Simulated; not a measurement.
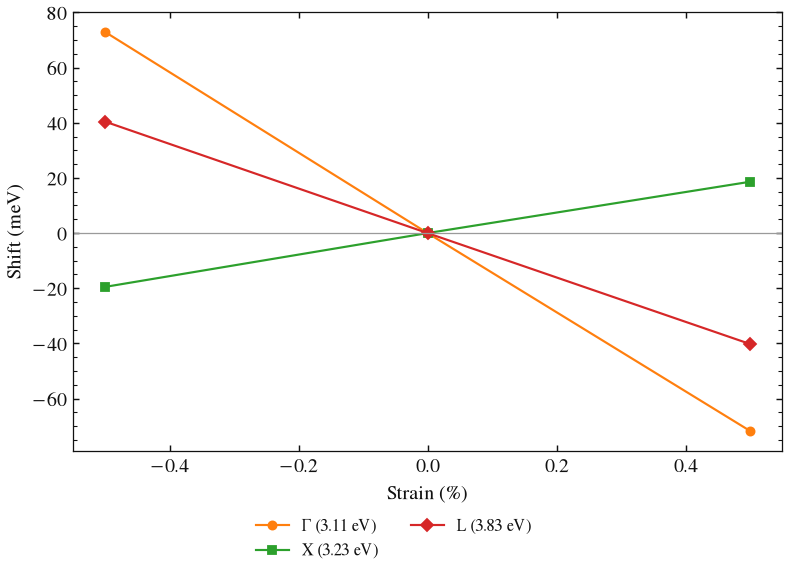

Shifts of the lowest conduction level at the points named, against the centre of the valence top at Γ (unstrained energies in the legend).

System: zincblende MgTe, space group F-43m (No. 216), 2 atoms in the primitive cell, in a cell relaxed beforehand; cubic a = 6.464 Å. Here all lengths are changed by ±0.5 %, and the atoms are carried along without relaxing. Method: r2SCAN, all-electron LAPW, no spin polarisation, no spin-orbit coupling, 6×6×6 k mesh, fixed occupations.

**How fast does each conduction level move?**

For each 1 % of strain: −145 meV at Γ, +38 meV at X and −81 meV at L. Over dlnV = 3 % that gives deformation potentials of −4.8 eV at Γ, +1.3 eV at X and −2.7 eV at L, against the valence top.

Spin-orbit coupling is left out, which matters for Te. LDA, GGA and most meta-GGA functionals understate gaps. The usual form of MgTe is wurtzite or NiAs-type.

Time and hardware: 3 timed runs behind this (inputs of 2 atoms) took 5.5 to 5.6 s of wall time each, on one thread of AMD EPYC 9R45 (Zen 5). The hosts were shared, and the program was a development build.
